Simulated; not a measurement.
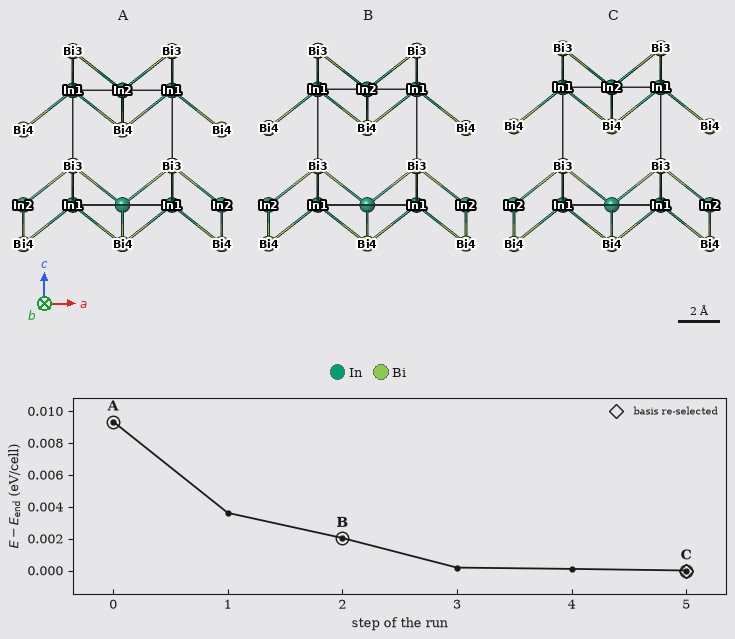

Frames of a relaxation of a crystal of InBi (built on the InBi-type type), marked on the history of the run. The picture is a ball-and-stick view of the cell of the calculation, seen along the b axis.

Case: volume × 1.070.

Theory: DFT r2SCAN, scalar-relativistic, plane waves, PAW.

The input:
```yaml
crystal:
  lattice:
    - [4.8935709378, 0.0, 0.0]
    - [0.0, 4.8935709378, 0.0]
    - [0.0, 0.0, 5.6544631047]
  atoms:
    - { symbol: In, position: [0.0, 0.0, 0.0] }
    - { symbol: In, position: [0.5, 0.5, 0.0] }
    - { symbol: Bi, position: [0.0, 0.5, 0.3421924234] }
    - { symbol: Bi, position: [0.5, 0.0, 0.6578075766] }
basis:
  ecutwfc: 500
  ecutrho_ratio: 4
kpoints:
  mp_grid: { grid: [8, 8, 8] }
hamiltonian:
  xc: r2scan
scf:
  occupations: { method: gaussian, width: 0.05 }
output:
  forces: true
  stress: true
  eigenvalues: true
relax:
  f_tol: 0.01
  max_steps: 40
  cell: { stress_tol: 0.1, fix: [volume] }
```

Run as
```bash
dft run input.yaml --threads 4 --pin off --max-ram 7168MiB --backend cpu --events-out ev --progress --plain --runs-dir out
```

Question: What happens along the run?

Answer: After 4 accepted moves (5 points after the start) the energy has fallen by 9.3 meV per cell of the calculation. The largest force component goes from 0.15 to 0.0032 eV/Å. Pressure: −1.95 GPa at the start and −1.22 GPa at the end. The SCF was repeated once at an unchanged geometry on a basis and grid sized afresh for the cell, which shifted the energy by 0.1 meV per cell of the calculation at most. The largest moves relative to the cell, 0.062 Å, are those of Bi3 and Bi4. Bi3 goes along −c. In stays in place. The drawn cell changes at constant volume: a = b 4.894 → 4.830 Å (−1.3 %), c 5.654 → 5.804 Å (+2.6 %). Among the contacts that change: In1–Bi3 3.119 → 3.088 Å. The space group stays P4/nmm (No. 129). Energy changes below include the shifts from bases selected anew. From step 0 to 2: Bi atoms move most (0.04 Å), energy −7.3 meV per cell of the calculation. From step 2 to 5: Bi atoms move most (0.02 Å), energy −2.0 meV per cell of the calculation.

```
step  E − E(0), meV/atom  largest force component, eV/Å  pressure, GPa                      note
   0                0.00                         0.1495          -1.95                          
   1               -1.43                         0.0385          -1.41                          
   2               -1.83                         0.0087          -1.43                          
   3               -2.29                         0.0144          -1.29                          
   4               -2.31                         0.0031          -1.22                          
   5               -2.34                         0.0032          -1.22  same geometry, new basis
```

Time and hardware: the r2SCAN fixed-volume relaxation behind this (4 atoms in its input) took 21 s on 4 threads of AMD EPYC 9R45 (Zen 5), with a peak memory of 0.97 GiB. The host was shared, and the program was a development build.
